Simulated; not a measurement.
The calculation's input:

```
crystal:
  lattice:
    - [-1.562403524, 1.562403524, 1.562403524]
    - [1.562403524, -1.562403524, 1.562403524]
    - [1.562403524, 1.562403524, -1.562403524]
  atoms:
    - { symbol: Mo, position: [0.0, 0.0, 0.0] }
hamiltonian:
  xc: rpbe
  pseudopotentials: { kind: paw }
  dispersion: d4
kpoints:
  mp_grid: { grid: [12, 12, 12] }
scf:
  occupations: { method: fermi_dirac, width: 0.05 }
output:
  forces: true
  stress: true
  eigenvalues: true
  write_density: true
  write_potential: true
  elf: true
  volumetric_format: npy
```

Run with:

```sh
dft run input.yaml --threads 2 --pin off --max-ram 5120MiB --backend cpu --events-out ev --progress --plain --runs-dir out
```

Below, planes, directions and counts refer to the conventional cell (a = 3.12 Å, b = 3.12 Å, c = 3.12 Å, α = 90.00°, β = 90.00°, γ = 90.00°).

Space group Im-3m; a structure from a database of computed crystals, not necessarily the ambient phase.

The calculation used Kohn-Sham DFT of a periodic cell, RPBE with D4, built-in PAW.

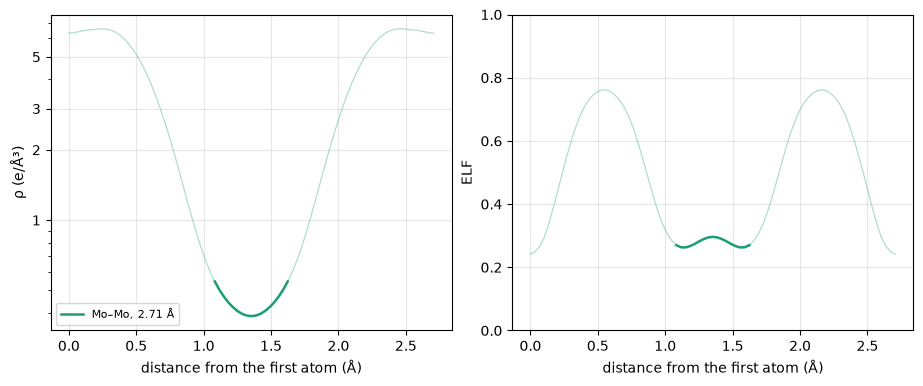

Mo. Valence electron density and ELF along straight lines between neighbouring atoms. Thin, pale parts lie inside the atomic spheres.

Core electrons are frozen (PAW), and the valence fields are smoothed inside the atomic spheres.

### What can be read from the curves?

Mo–Mo (2.71 Å): the density is about 0.39 e/Å³ at the midpoint; the ELF is about 0.30 at the midpoint (no shared electron pair shows on this line).

The RPBE+D4 single point behind this took 0.71 s of wall time on 2 threads of Arm Neoverse V2, with a peak memory of 0.26 GiB. The host was shared, so the time is rough. The program was a development build.
